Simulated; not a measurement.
## Geometry relaxation of Si$_{4}$C$_{4}$N (part 3 of 3)

Si$_{4}$C$_{4}$N (slab, 9 atoms in the cell); DFT PBE, scalar-relativistic, plane waves, PAW, PAW set soft_1, spin-polarised; cutoff 420 eV, 9×5×1 k-mesh, Gaussian smearing of 0.05 eV, collinear spins. The structure derives from an entry of the Crystallography Open Database. The input holds or restrains some coordinates.

```
WARN: The output density's exchange-correlation potential varies sharply where the density is thin. Do not read a vacuum level from v_tot or v_xc, or from such a field of the output density. On a cell that repeats whose density bears no net charge and no dipole along the vacuum's axis use v_es (v_loc + v_h of the components); under efield.dipole_correction with no amplitude use v_es + v_field, which holds any external_charges[].barrier, or the levels of the report's work_function block, which leave it out; under a non-zero efield.amplitude the vacuum is tilted and has no level; on a cell that repeats and bears such a dipole with no correction it is tilted too, and efield.dipole_correction with no amplitude gives each side of its ramp a level where efield: is served; in a cell that repeats whose density bears a net charge (total_charge, or a fill off its count) it is curved and has none; of a slab under crystal.periodic whose density bears no net charge use v_es, which has a level on each side, short of where the two are joined; of another it falls or rises all the way out and has none; of a slab beside external_charges read slab_vacuum_level instead, which it has where they leave it neutral. The grid or the basis barely resolves most such structure, and the values can differ between equally converged runs; as a rule a tighter scf.convergence.dr2_threshold does not remove it. Where the density itself ripples (under the LDA too) a higher basis.ecutwfc lessens it. The files hold the spikes' plane waves up to the density's cutoff. Files: v_tot_of_output_density and the like, and their columns of v_z.tsv (output.write_potential); v_xc_of_output_density and the like, and their columns of v_comp_z.tsv (output.write_potential_components). Measured: with its Gaussian average of σ = 0.25 Å subtracted twice, the exchange-correlation potential is over 0.1 eV at 115 of the grid points where the equally averaged density (valence and model cores) is under 1e-3 e/Å³, and 0.403 eV at the most among them, at an averaged density of 1.0e-7 e/Å³. The input density's (outcome.potential() and, of a run that writes arrays, v_tot and v_xc) is over 0.1 eV, so measured, at 48 points of its own thin density, 0.221 eV at the most. See output.write_potential in the manual, Limitations
SCF converged after 4 iterations
Stability not checked: this state was not tested for a lower state beside it, because the mixer in use, unlike msr1, does not test its closes by its own steps (another_mixer; see scf.mixing.algorithm and scf.lower_state_search)
Magnetization: 0.9870 μB (18.9935 up, 18.0065 down)
Absolute magnetization: 1.1949 μB (∫|ρ↑−ρ↓|, with the PAW one-centre terms)
Spin contamination: 0.0386 ħ² per cell (⟨S²⟩ above its minimum at these occupations)
Per-site moments (μB) at R_I (Å): [(0.02889696031123981, 0.7808684021622357), (-0.032396276257784316, 0.7808684021622355), (0.014291364194011391, 0.7808684021622355), (0.027173672789070374, 0.7808684021622357), (0.009880716338528021, 0.7521064617577177), (0.03916976876537746, 0.7538867769848355), (0.010367157514431739, 0.7171933417460687), (0.008529623895194528, 0.7171933417460687), (0.5141498173730022, 0.816314137067415)]
Free energy (F): -3923.282732 eV
Harris-Foulkes:  -3923.282732 eV  (|F-HF|=4.56e-9)
Internal energy: -3923.281059 eV  (E = F + TS)
E sigma→0 (E₀):  -3923.281896 eV
Entropy (-TS):   -0.001672 eV (-0.186 meV/atom)
Fermi energy:    -0.546163 eV
Dipole field:    D = -0.048859 V/Å  (p = -0.080351 e·Å, saw-weighted, corrected)
Work function:   Φ+ = 5.7221 eV   Φ− = 4.7953 eV
Levels:          The Fermi level and band energies are counted from a zero that moves with the ramp; work functions are not
--- Per-component energies (eV) ---
  E_band       = -268.410715
  E_kinetic    = 641.345087
  E_local      = -12975.866354  (includes V_loc(G=0)·N_el)
  E_nonlocal   = 219.072387
  E_hartree    = 6200.836237
  E_xc         = -474.302627
  E_vxc        = -499.408083  (∫ρ·V_xc dr)
  E_paw        = -2572.046596  (= ΣΔE_a)
  E_vpaw       = -55.036261  (= ΣTr[D̂ρ^β])
  E_aug_tail   = 0.000961  (compensation charges beyond the density's cutoff)
  E_efield     = 0.001963  (sawtooth field / dipole correction)
  E_vefield    = -0.190645  (∫n·V_field dr)
  E_ewald      = 5037.677881
  E_smearing   = -0.001672  (= −TS)
  E_closure    = -0.000000  (closes the sum)
  Σ components = -3923.282732   (vs F -3923.282732, Δ=0.00e0)
--- Forces (eV/Å), atoms counted from 1 ---
  atom   1  Si    -0.03305447    -2.10680854     1.82361973
  atom   2  C     -0.16175353     1.23641768     1.48460284
  atom   3  Si    -0.05906874     0.73887348    -2.86640766
  atom   4  C      0.01848988     0.27910065    -0.83281183
  atom   5  Si     0.03870716    -0.79531809    -0.63944099
  atom   6  C      0.29388777    -1.20830883    -1.80659507
  atom   7  Si    -0.12437489     3.93791266     2.21842436
  atom   8  C     -0.38750812    -2.62554902     0.63764841
  atom   9  N      0.41468728     0.54367264    -0.01904277
  max |Σ_I F_I| component: 1.24e-5 eV/Å
--- Band table (eV; the first three rows and the last of 46) ---
  k-point 0 ↑: bands = ["-17.7450", "-15.2069", "-13.4568", "-13.2419", "-11.3825", "-9.9021", "-8.7483", "-6.6040", "-6.0946", "-5.2929", "-4.2968", "-3.5603", "-3.3456", "-3.0350", "-2.7430", "-2.0014", "-1.8472", "-1.2638", "-0.8064", "-0.0189", "0.5572", "2.5676", "3.2091", "3.6832", "3.8316", "4.3293", "4.9349", "5.1656", "5.5150"]
  k-point 1 ↑: bands = ["-17.6038", "-15.2101", "-14.2170", "-12.8074", "-11.8354", "-9.2297", "-8.1499", "-6.9206", "-5.8624", "-5.1391", "-4.3450", "-3.7046", "-3.3129", "-3.2315", "-3.0479", "-2.1197", "-1.7360", "-1.4532", "-0.8015", "-0.0378", "0.4971", "2.5491", "2.9016", "3.8516", "3.9879", "4.3726", "4.8773", "5.1628", "5.7053"]
  k-point 2 ↑: bands = ["-17.2840", "-15.6326", "-14.2598", "-13.2386", "-12.0084", "-8.0166", "-7.5202", "-6.7823", "-5.6738", "-5.2358", "-4.6665", "-4.2776", "-3.7024", "-3.2357", "-2.9350", "-2.1962", "-1.9011", "-1.6625", "-0.6787", "-0.0610", "0.3361", "2.3071", "2.8984", "4.0496", "4.2193", "4.5446", "4.8978", "5.3945", "5.6838"]
  k-point 22 ↓: bands = ["-15.4894", "-13.8342", "-12.6275", "-11.8005", "-11.5009", "-9.6054", "-8.5055", "-8.2251", "-7.3690", "-6.4999", "-5.9642", "-5.5860", "-4.6582", "-4.2741", "-3.9006", "-3.0961", "-2.2983", "-1.5014", "-0.1923", "0.3368", "0.9015", "2.8880", "3.2910", "3.7427", "4.2765", "4.9749", "5.4914", "6.1140", "6.5902"]
--- Relaxed structure (4 steps of the walk, 4 accepted, 0 SCFs on fresh bases) ---
  F+E_penalty+E_count = -3923.28273166 eV   max|allowed force component| = 1.904e-2 eV/Å
  atoms:
    - { symbol: Si, position: [0.0, 0.9954360512999999, 0.210873861] }
    - { symbol: C, position: [0.0, 0.6195639486999999, 0.210873861] }
    - { symbol: Si, position: [0.49999999999999994, 0.49543605129999996, 0.2579297183] }
    - { symbol: C, position: [0.49999999999999994, 0.1195639487, 0.2579297183] }
    - { symbol: Si, position: [0.49999999999999994, 0.9936728425, 0.35652772079999995] }
    - { symbol: C, position: [0.49999999999999994, 0.6250367734, 0.35690053859999993] }
    - { symbol: Si, position: [0.0, 0.4650509221, 0.3853429991] }
    - { symbol: C, position: [0.0, 0.1238202505, 0.39373764969999997] }
    - { symbol: N, position: [0.1666666667, 0.7904869172, 0.44060194329992863] }
--- Löwdin populations: 9 sites ---
  site symbol       q [e]    m [muB]
     0     Si      3.1299     0.1546
     1      C      4.7954    -0.0715
     2     Si      3.0535     0.0430
     3      C      4.8936     0.0362
     4     Si      2.8493     0.0165
     5      C      4.8136     0.0530
     6     Si      2.8849     0.0408
     7      C      4.7221     0.0049
     8      N      5.3830     0.6863
  spilling = 0.012834 (of n_electrons = 37.000000)
```

### File populations.tsv
```
# site	symbol	l	j	q_up	q_dn
# orbitals = lowdin
# n_electrons = 37.000000
# spilling = 0.012834
0	Si	0_3S	-	0.567848	0.538446
0	Si	1_3P	-	1.074377	0.949219
1	C	0_2S	-	0.623516	0.628312
1	C	1_2P	-	1.738448	1.805117
2	Si	0_3S	-	0.497344	0.489044
2	Si	1_3P	-	1.050906	1.016175
3	C	0_2S	-	0.601633	0.596021
3	C	1_2P	-	1.863252	1.832700
4	Si	0_3S	-	0.464177	0.455480
4	Si	1_3P	-	0.968746	0.960903
5	C	0_2S	-	0.606945	0.581363
5	C	1_2P	-	1.826352	1.798898
6	Si	0_3S	-	0.466501	0.454795
6	Si	1_3P	-	0.996325	0.967237
7	C	0_2S	-	0.584032	0.569772
7	C	1_2P	-	1.779450	1.788821
8	N	0_2S	-	0.905259	0.887452
8	N	1_2P	-	2.129388	1.460872
```

### Trajectory as extended XYZ (Å, eV, eV/Å), 4 frames, from step=1 to step=4
```
9
Lattice="3.0920 0.0000 0.0000 0.0000 5.0738 0.0000 0.0000 0.0000 18.9687" Properties=species:S:1:pos:R:3:forces:R:3 step=1 energy=-3923.26671
Si    0.0000    5.0507    4.0000   -0.0379  -2.1120   1.8126
C     0.0000    3.1436    4.0000   -0.1387   1.2509   1.4663
Si    1.5460    2.5138    4.8926   -0.0339   0.7635  -2.8266
C     1.5460    0.6066    4.8926    0.0437   0.2861  -0.8083
Si    1.5460    5.0417    6.7629    0.0019  -0.9114  -0.5937
C     1.5460    3.1713    6.7699    0.3365  -1.2148  -1.8729
Si    0.0000    2.3596    7.3095   -0.0327   4.1258   2.4431
C     0.0000    0.6282    7.4687   -0.2469  -2.7718   0.7429
N     0.5153    4.0108    8.4408    0.1080   0.5838  -0.3636
9
Lattice="3.0920 0.0000 0.0000 0.0000 5.0738 0.0000 0.0000 0.0000 18.9687" Properties=species:S:1:pos:R:3:forces:R:3 step=2 energy=-3923.27367
Si    0.0000    5.0507    4.0000   -0.0372  -2.1092   1.8142
C     0.0000    3.1436    4.0000   -0.1450   1.2456   1.4720
Si    1.5460    2.5138    4.8926   -0.0398   0.7541  -2.8396
C     1.5460    0.6066    4.8926    0.0380   0.2854  -0.8130
Si    1.5460    5.0417    6.7629    0.0102  -0.8836  -0.6045
C     1.5460    3.1713    6.7699    0.3272  -1.2139  -1.8535
Si    0.0000    2.3596    7.3095   -0.0566   4.0810   2.3840
C     0.0000    0.6282    7.4687   -0.2829  -2.7398   0.7175
N     0.5153    4.0108    8.4191    0.1860   0.5804  -0.2771
9
Lattice="3.0920 0.0000 0.0000 0.0000 5.0738 0.0000 0.0000 0.0000 18.9687" Properties=species:S:1:pos:R:3:forces:R:3 step=3 energy=-3923.28273
Si    0.0000    5.0507    4.0000   -0.0331  -2.1067   1.8234
C     0.0000    3.1436    4.0000   -0.1618   1.2364   1.4846
Si    1.5460    2.5138    4.8926   -0.0591   0.7387  -2.8665
C     1.5460    0.6066    4.8926    0.0186   0.2791  -0.8326
Si    1.5460    5.0417    6.7629    0.0387  -0.7953  -0.6397
C     1.5460    3.1713    6.7699    0.2938  -1.2084  -1.8067
Si    0.0000    2.3596    7.3095   -0.1243   3.9378   2.2184
C     0.0000    0.6282    7.4687   -0.3875  -2.6256   0.6376
N     0.5153    4.0108    8.3576    0.4147   0.5438  -0.0188
9
Lattice="3.0920 0.0000 0.0000 0.0000 5.0738 0.0000 0.0000 0.0000 18.9687" Properties=species:S:1:pos:R:3:forces:R:3 step=4 energy=-3923.28273
Si    0.0000    5.0507    4.0000   -0.0331  -2.1068   1.8236
C     0.0000    3.1436    4.0000   -0.1618   1.2364   1.4846
Si    1.5460    2.5138    4.8926   -0.0591   0.7389  -2.8664
C     1.5460    0.6066    4.8926    0.0185   0.2791  -0.8328
Si    1.5460    5.0417    6.7629    0.0387  -0.7953  -0.6394
C     1.5460    3.1713    6.7699    0.2939  -1.2083  -1.8066
Si    0.0000    2.3596    7.3095   -0.1244   3.9379   2.2184
C     0.0000    0.6282    7.4687   -0.3875  -2.6255   0.6376
N     0.5153    4.0108    8.3576    0.4147   0.5437  -0.0190
```

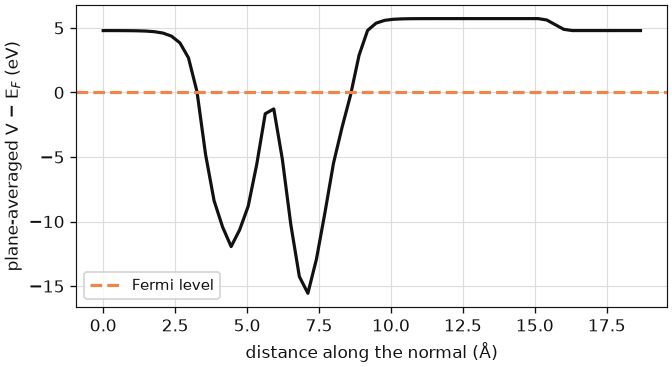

Figure 1. Plane average of the electrostatic potential energy of an electron across the cell, from the Fermi level. The vacuum level lies 5.72 eV above the Fermi level on the upper side and 4.80 eV on the lower.

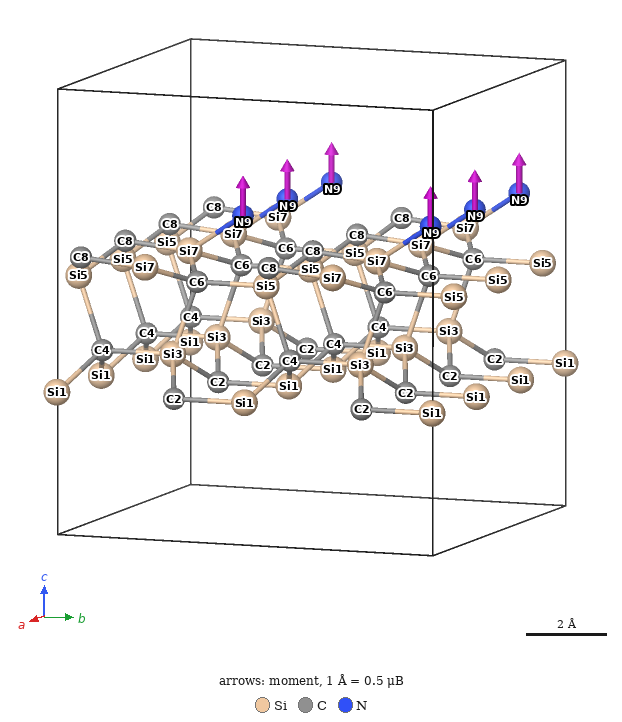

Figure 2. Magnetic moments of the sites as pink arrows (ball-and-stick view of the 3 × 2 repeat of the cell, with the vacuum cut short, seen slightly off an axis; atoms are numbered from 1 in the order of the input); small moments hardly show. The run is collinear, so the axis drawn is arbitrary. Site moments: N9 (0.51 μB). They are counted near the atoms and needn't add up to the moment of the cell.

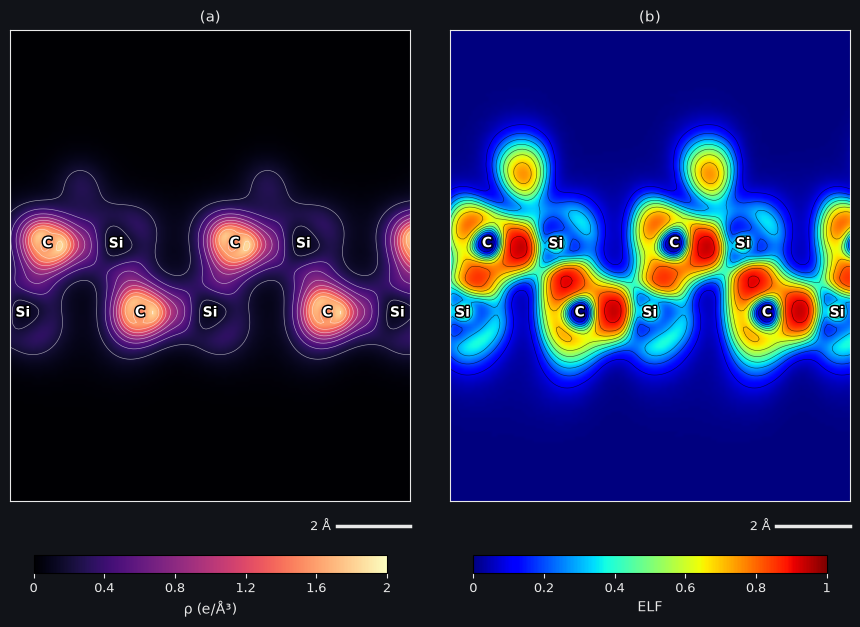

Figure 3. (a) valence pseudo-density; (b) electron localisation function on the (100) plane of the calculation cell, a cut from vacuum to vacuum. Si–C (1.87 Å): ρ at the midpoint is about 0.89 e/Å³; the ELF peaks at about 0.95 between the atoms, which marks a shared electron pair. Si–C (1.98 Å): the density is about 0.74 e/Å³ at the midpoint; the ELF peaks at about 0.90 between the atoms, which marks localised, shared-pair bonding. The density dies away to nearly zero in the vacuum. The fields are those of the smooth PAW valence density.

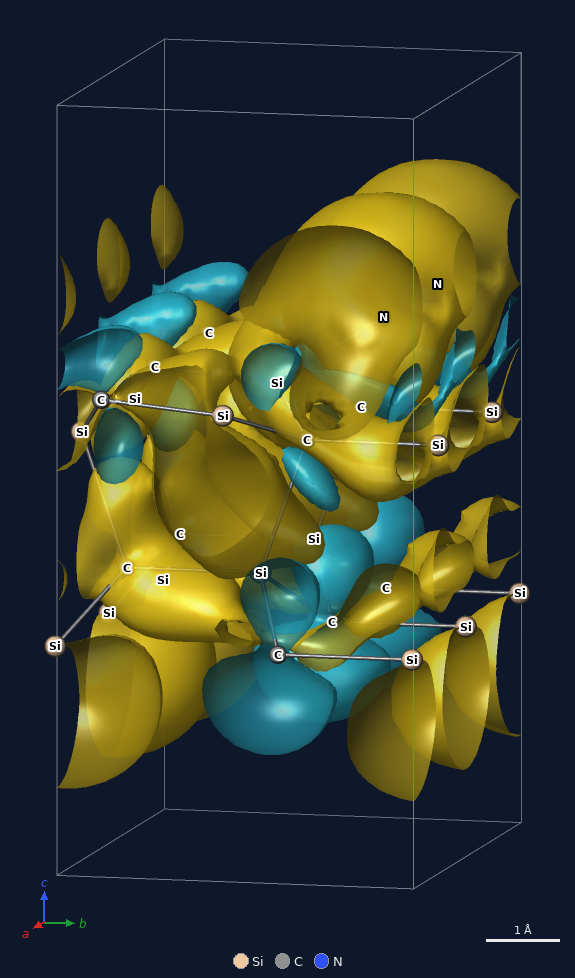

Figure 4. Isosurfaces of the magnetisation density (up minus down) at +0.004 (yellow) and −0.004 e/Å³ (cyan), seen slightly off an axis. Sticks mark near contacts. The largest spin moments sit on N: +0.5 μB in one cell of 9 atoms: a single local moment. The cell of the calculation (9 atoms) carries 1.0 μB net.

The run was set up as follows.

### Input
```yaml
crystal:
  lattice:
    - [3.0920147307, 0.0, 0.0]
    - [0.0, 5.073820934, 0.0]
    - [0.0, 0.0, 18.9686857406]
  atoms:
    - { symbol: Si, position: [0.0, 0.9954360513, 0.210873861] }
    - { symbol: C, position: [0.0, 0.6195639487, 0.210873861] }
    - { symbol: Si, position: [0.5, 0.4954360513, 0.2579297183] }
    - { symbol: C, position: [0.5, 0.1195639487, 0.2579297183] }
    - { symbol: Si, position: [0.5, 0.9936728425, 0.3565277208] }
    - { symbol: C, position: [0.5, 0.6250367734, 0.3569005386] }
    - { symbol: Si, position: [0.0, 0.4650509221, 0.3853429991] }
    - { symbol: C, position: [0.0, 0.1238202505, 0.3937376497] }
    - { symbol: "N", position: [0.1666666667, 0.7904869172, 0.4449864406], spin: 3.0 }
basis:
  ecutwfc: 420
kpoints:
  mp_grid: { grid: [9, 5, 1] }
hamiltonian:
  xc: pbe
  pseudopotentials: { kind: paw, paw: { folder: soft_1 } }
scf:
  occupations: { method: gaussian, width: 0.05 }
output:
  forces: true
  eigenvalues: true
  populations: true
  write_density: true
  write_potential: true
  elf: true
  volumetric_format: npy
magnetization:
  spin_polarized: true
relax:
  adjacent_minimum: "off"
  f_tol: 0.025
  max_steps: 16
  constraints: [{ sites: [0, 1, 2, 3, 4, 5, 6, 7] }, { sites: [8], fix: xy }]
efield:
  axis: 3
  dipole_correction: true
  ramp_width: 0.04
```

Run as:
```bash
dft run input.yaml --threads 2 --pin off --max-ram 6144MiB --backend cpu --events-out ev --progress --plain --runs-dir out
```

### Key numbers

| quantity | value |
| --- | --- |
| outcome | converged under the restraints of the input |
| electrons treated | 37 |
| free energy | −3923.2827 eV |
| vacuum level above the Fermi level, top face | 5.72 eV |
| vacuum level above the Fermi level, bottom face | 4.80 eV |
| Fermi energy | −0.546 eV |
| gap on the k-point mesh | 0.07 eV |
| net moment of the cell | 0.99 μB |
| integrated absolute moment | 1.19 μB |
| final volume | 297.59 Å³ |
| work function (upper face) | 5.72 eV |
| largest force (length of the vector) at the end, held atoms and coordinates included | 4.522 eV/Å |
| hardware | 2 threads of Intel Xeon (Granite Rapids), 32 GiB of memory available, shared host |
| wall time | 71 s (CPU time 2.3 min) |
| peak memory | 0.72 GiB |

The program warns: the exchange-correlation potential is rough where the density is thin.
